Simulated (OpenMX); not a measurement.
## GaAs: 7 runs along one coordinate

System: GaAs (P6₃mc, 4 atoms in the cell).
Method: Kohn-Sham DFT of a periodic cell, LDA, OpenMX 2013 LDA set, no spin polarisation (OpenMX 3.8.5).

The 7 runs differ only in the geometry, by an even scaling of the cell at fixed fractional positions. The structure derives from a Materials Project entry.

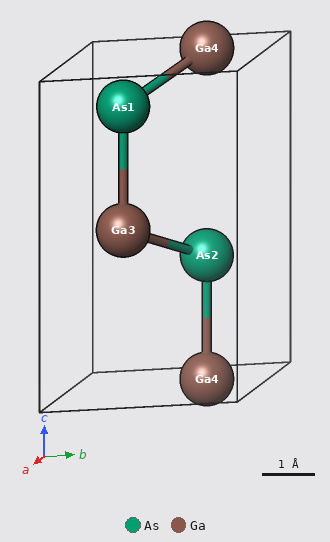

Figure 1. The structure of run 4 (ball-and-stick view of the cell of the calculation, seen slightly off an axis; atoms are numbered from 1 in the order of the input). An atom can appear more than once, as a periodic image.

**Input of run 4**
```
System.CurrrentDirectory             ./
System.Name                          GaAs
DATA.PATH                            ./DFT_DATA13
level.of.stdout                      1
level.of.fileout                     0
Species.Number                       2
<Definition.of.Atomic.Species
  As  As7.0-s3p2d2           As_CA13
  Ga  Ga7.0-s3p2d2           Ga_CA13
Definition.of.Atomic.Species>

Atoms.Number                         4
Atoms.SpeciesAndCoordinates.Unit     FRAC
<Atoms.SpeciesAndCoordinates
    1  As    0.6666666667    0.3333333333    0.8740159000   7.500  7.500
    2  As    0.3333333333    0.6666666667    0.3740159000   7.500  7.500
    3  Ga    0.6666666667    0.3333333333    0.4999841000   6.500  6.500
    4  Ga    0.3333333333    0.6666666667    0.9999841000   6.500  6.500
Atoms.SpeciesAndCoordinates>

Atoms.UnitVectors.Unit               Ang
<Atoms.UnitVectors
     3.9935904432    0.0000000000    0.0000000000
    -1.9967952216    3.4585507761    0.0000000000
     0.0000000000    0.0000000000    6.5861091900
Atoms.UnitVectors>

scf.XcType                           LDA
scf.SpinPolarization                 off
scf.ElectronicTemperature            580.226
scf.energycutoff                     500.0
scf.maxIter                          100
scf.EigenvalueSolver                 band
scf.Kgrid                            9 9 5
scf.Mixing.Type                      rmm-diisk
scf.Init.Mixing.Weight               0.05
scf.Min.Mixing.Weight                0.001
scf.Max.Mixing.Weight                0.3
scf.Mixing.History                   25
scf.Mixing.StartPulay                8
scf.criterion                        1.0e-8
scf.stress.tensor                    on
MD.Type                              nomd
Band.dispersion                      on
Band.Nkpath                          9
<Band.kpath
   17   0.000000  0.000000  0.000000    0.500000  0.000000  0.000000  G M
   10   0.500000  0.000000  0.000000    0.333333  0.333333  0.000000  M K
   20   0.333333  0.333333  0.000000    0.000000  0.000000  0.000000  K G
    9   0.000000  0.000000  0.000000    0.000000  0.000000  0.500000  G A
   17   0.000000  0.000000  0.500000    0.500000  0.000000  0.500000  A L
   10   0.500000  0.000000  0.500000    0.333333  0.333333  0.500000  L H
   20   0.333333  0.333333  0.500000    0.000000  0.000000  0.500000  H A
    9   0.500000  0.000000  0.500000    0.500000  0.000000  0.000000  L M
    9   0.333333  0.333333  0.000000    0.333333  0.333333  0.500000  K H
Band.kpath>
```

Command:
```bash
openmx GaAs.dat -nt 1 > GaAs.std
```

Run 3 has the same physical settings and fractional positions; its lattice vectors (Å) are:
```
   3.966787    0.000000    0.000000
  -1.983394    3.435338    0.000000
   0.000000    0.000000    6.541906
```

**Results, with one run withheld**

```tsv
run	volume per atom (Å³)	free energy per atom, from the lowest run given (meV)	gap on the mesh (eV)
1	21.377	22.75	0.79
2	21.832	10.46	0.73
3	22.287	?	?
4	22.742	0.00	0.40
5	23.197	0.71	0.23
6	23.652	4.91	0.08
7	24.106	12.01	0.00
```

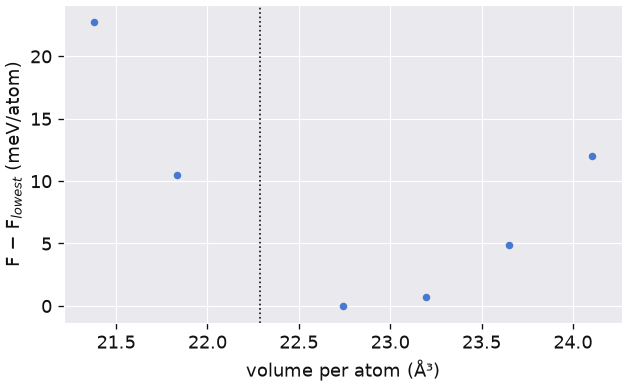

Figure 2. Free energy per atom of the runs given; the dotted line marks run 3.

Estimate the energy of run 3 from the others.

A cubic polynomial in V^(−2/3) (the Birch–Murnaghan form), fitted to the 6 runs given, misses them by at most 0.03 meV per atom. With x = V^(−2/3) − 0.12443 Å⁻², it reads F = −0.09702 + 446.07 x + 6.8485e+05 x² + 3.0664e+06 x³ (meV per atom). At run 3 it gives 3.06 meV per atom, and the run itself gives 3.08. The fit has its minimum at 22.873 Å³ per atom, where V d²F/dV² gives 65.4 GPa. Cell shape and fractional positions are held, so this is the stiffness under even scaling; the relaxed bulk modulus wasn't computed. The gap on the mesh goes, without turning, from 0.79 eV in run 1 to 0.00 eV in run 7; run 3 has 0.57 eV. These are gaps of this functional on this mesh, which can miss the band edges; they aren't the measured gap.

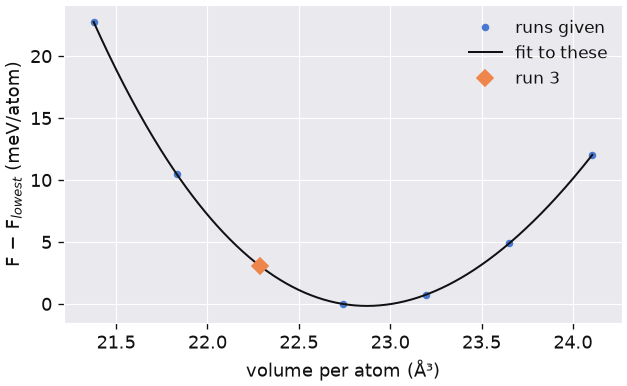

Figure 3. The fit and the withheld run.

**Some lines of the output (run 3)**
```
[...]
  Cell_Volume =    601.601887280778 (Bohr^3)
        Total energy (Hartree) at MD = 1
   kloop=0
   kloop=1
   kloop=202
```

Notes: Points of doubt noted for this run: few d functions beyond semicore. With a small basis of atomic orbitals these values can differ much from converged plane-wave results.

Wall-clock times with 4 atoms in the input: LDA single point (6 runs), 2.3 to 2.7 min each; LDA band structure, 2.8 min. They ran on one thread of Arm Neoverse V2. The times give a sense of scale, and aren't a controlled comparison. The hosts were shared with other jobs, which can slow a run.
